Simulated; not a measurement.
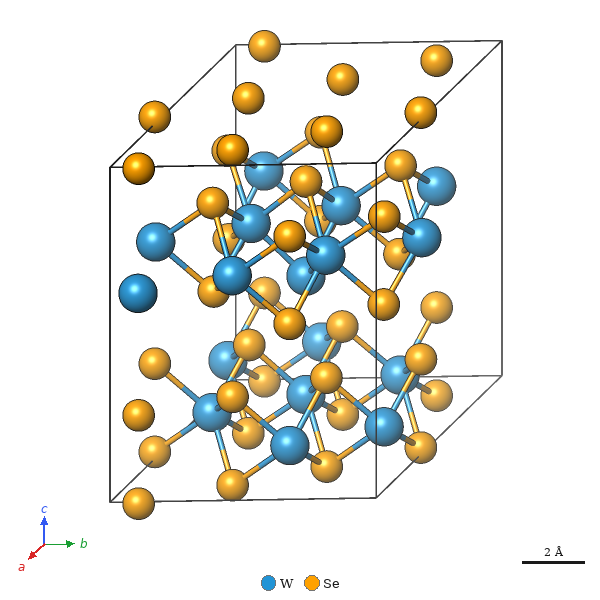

We look at a ball-and-stick model of the crystal from a general direction. The edges of the supercell are marked. The host is WSe2, in a cell of 42 sites, and the cell carries a charge of +1.

What defect is present?

Answer. Tungsten on a selenium site (an antisite). It is bonded to three W in a trigonal pyramidal arrangement at about 2.6 Å. Some metal-metal contacts may not be counted.

Method used: DFT PBE+D3(BJ), scalar-relativistic, plane waves, PAW. It ran with a cutoff energy of 420 eV, a 2×2×2 grid in reciprocal space, Gaussian smearing of 0.01 eV, collinear spins.

Does the defect carry a magnetic moment?

Answer. Yes, a net moment of 1.0 μB per cell in this solution, though bands are partly filled on the k-mesh, so it needn't be a moment of the defect.

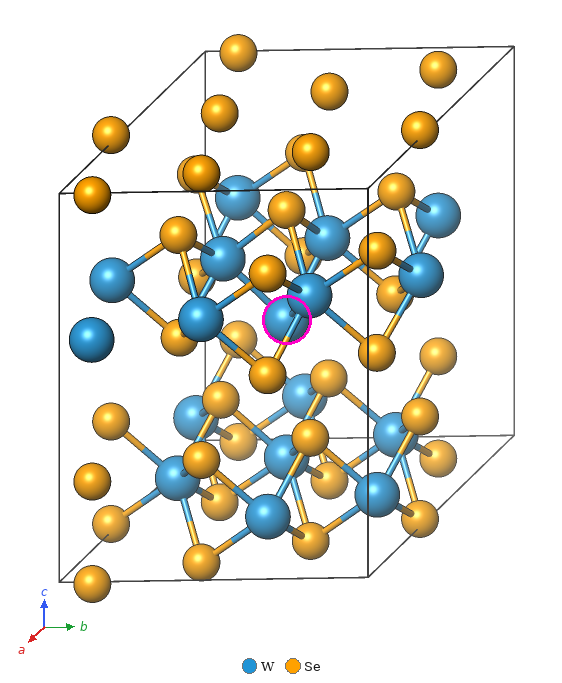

The same cell with a ring at the defect's site.

The atoms were relaxed in the host's cell with DFT PBE+D3(BJ), scalar-relativistic, plane waves, PAW.

The PBE+D3(BJ) relaxation behind this (42 atoms in its input) took 8.6 min of wall time on 4 threads of Arm Neoverse V1, with a peak memory of 5.9 GiB. The machine was shared with other jobs. The program was a development build.
